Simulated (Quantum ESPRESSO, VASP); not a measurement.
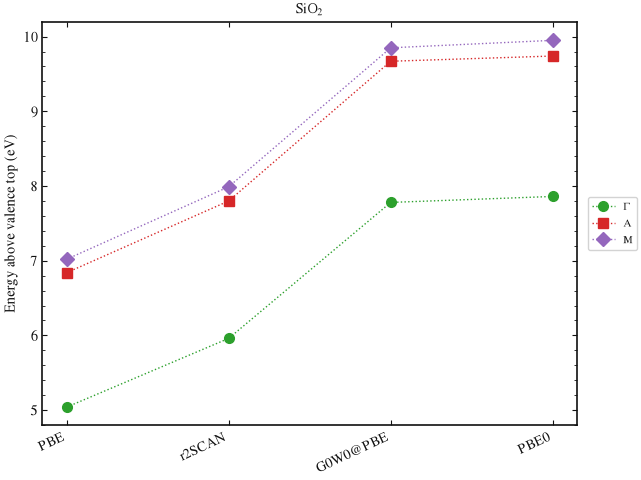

Lowest conduction level at each named k point, counted from the valence-band top at Γ, by several methods on one cell of rutile-type SiO2, space group P4_2/mnm, 6 atoms in the cell; a = 4.233 Å, c = 2.693 Å (tetragonal axes). All runs are without spin-orbit coupling and carry no moments.

Question: How do the methods rank at Γ?

Answer: From low to high: PBE 5.04, r2SCAN 5.96, G0W0@PBE 7.78, PBE0 7.86 eV. Too close to rank are G0W0@PBE against PBE0 (different programs, potentials and cutoffs).

Question: Do the methods agree on which of these conduction levels is lowest?

Answer: Yes: all put it at Γ.

| method | program | Γ (eV) | A (eV) | M (eV) |
| --- | --- | --- | --- | --- |
| PBE | Quantum ESPRESSO | 5.04 | 6.84 | 7.02 |
| r2SCAN | VASP | 5.96 | 7.80 | 7.99 |
| G0W0@PBE | VASP | 7.78 | 9.67 | 9.85 |
| PBE0 | Quantum ESPRESSO | 7.86 | 9.74 | 9.95 |

Settings. PBE: SSSP 1.3 efficiency PBE, 6×6×10 k mesh, 748 eV cutoff, Fermi-Dirac smearing of 0.05 eV (Quantum ESPRESSO). r2SCAN: VASP PAW PBE potentials, release 64 (Si, O), 6×6×10 k mesh, 520 eV cutoff, Gaussian smearing of 0.02 eV (VASP 6.6.1). G0W0@PBE: PBE, VASP PAW PBE potentials, release 64 (Si_GW, O_GW), 4×4×6 k mesh, 500 eV cutoff, Gaussian smearing of 0.01 eV (VASP), G0W0 with GW iterations 1, cutoff of the response function 200 eV, frequency points 50 and empty bands 310. PBE0: SG15 PBE 1.2, 4×4×6 k mesh, 1197 eV cutoff, fixed occupations (Quantum ESPRESSO 7.5).

These are four of the 10 methods that were run on this cell. Runs that lie over 0.07 eV from the median of the programs for their method weren't drawn. The runs come from different programs and meshes, which adds differences of its own. The usual form of SiO2 is α-quartz. LDA, GGA and most meta-GGA functionals understate gaps. r2SCAN: the PAW data sets were made with another functional. G0W0@PBE: bands, screening cutoff and mesh are small and nothing is extrapolated, so the quasiparticle values aren't converged. PBE0: the potentials were made for another functional. The GW values are at finite bands, cutoffs and mesh, short of the basis limit.

Wall times: PBE single point in Quantum ESPRESSO, 76 s on 2 MPI ranks; PBE0 single point in Quantum ESPRESSO, 26 min on 4 MPI ranks. Between them, the runs used 2 to 4 MPI ranks of various AMD EPYC and Intel Xeon processors. Each time covers all that its run computed. The hosts were shared with other jobs, which can slow a run.
